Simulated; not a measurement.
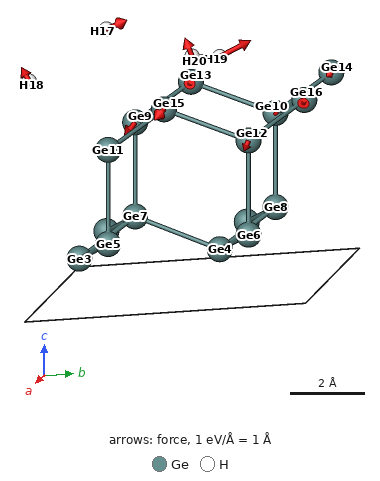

Starting geometry of a slab of composition Ge4H (cut from the Fd-3m phase) with the computed forces as red arrows. The picture is a ball-and-stick view of the cell of the calculation, outlined in the plane, without the vacuum (origin shifted), seen slightly off an axis.

Case: 2 H2 a cell, tilted, over a hollow Ge-Ge site. The slab is the (1 1 1) face of Ge with H2 on it. 8 atoms are held fixed.

Computed with an electronic-structure code, DFT PBE+D3(BJ), scalar-relativistic, plane waves, PAW. (plane-wave cutoff 420 eV; k-point mesh 3 × 3 × 1; occupations gaussian; smearing width 0.1 eV; no spin polarisation; dipole correction; atoms relaxed in a fixed cell; force threshold 0.04 eV/Å; at most 100 steps)

Q: Is this structure relaxed? If not, where do the atoms go?

A: It isn't relaxed: the largest force vector, on an H atom, is 0.97 eV/Å. The final displacements follow the starting forces only in part (cosine between the two patterns 0.53). The largest move is that of an H atom, 1.81 Å at 16° to the normal (+c side). Largest moves by element: H 1.81 Å, Ge 0.03 Å. The cell doesn't change. Among the contacts that change: Ge–Ge 2.592 → 2.597 Å. The energy falls by 0.909 eV per cell of the calculation in 14 geometry steps. The largest force component left free by the constraints goes from 0.85 to 0.0034 eV/Å. The forces were under the threshold at step 10 (counted from 0), but the run went on from there. The run took 7.6 min on 4 threads of Arm Neoverse V2 (shared host), peak memory 3.3 GiB.

Limits of the set-up: the periodic images lie only 8.1 Å apart, so the values are limited by the cell's size.
